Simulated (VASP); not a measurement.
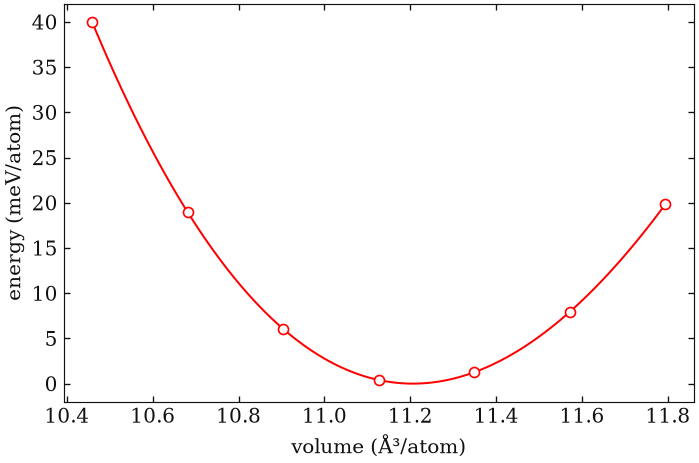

The plot gives the computed energy against volume.

Calculation (VASP 6.6.1): plane-wave DFT, collinear spins; energies at scaled volumes of the given cell, shape and fractions fixed, counted from the fit's minimum, third-order Birch-Murnaghan fit. Level: PBE, collinear spin.

Question: For which of these solids was it computed?
A. PrAs, P4/mmm (No. 123)
B. AlNi₃, Pm-3m (No. 221)
C. CrNi, R-3m (No. 166)

Answer: C, CrNi: energy from 0.40 meV/atom to 39.96 meV/atom, V0 11.21 Å³/atom, B0 226 GPa. The others give: AlNi₃, energy from 0.02 meV/atom to 68.28 meV/atom, V0 11.35 Å³/atom, B0 179 GPa; PrAs, energy from 0.32 meV/atom to 53.35 meV/atom, V0 23.95 Å³/atom, B0 62.7 GPa.

For CrNi, limits of the calculation: the atomic fractions, and in a volume scan the shape, are frozen while scaling, which makes layered, chain and framework solids too stiff.

For PrAs, limits of the calculation: may lie on a higher state; the atomic fractions, and in a volume scan the shape, are frozen while scaling, which makes layered, chain and framework solids too stiff.

Time and hardware: 24 timed runs behind this (inputs of 2 to 4 atoms) needed 46 s to 47 min of wall time each (median 88 s), on one MPI rank of Intel Xeon 6975P-C (Granite Rapids) or Intel Xeon Platinum 8259CL (Skylake/Cascade Lake). The hosts were shared with other jobs.
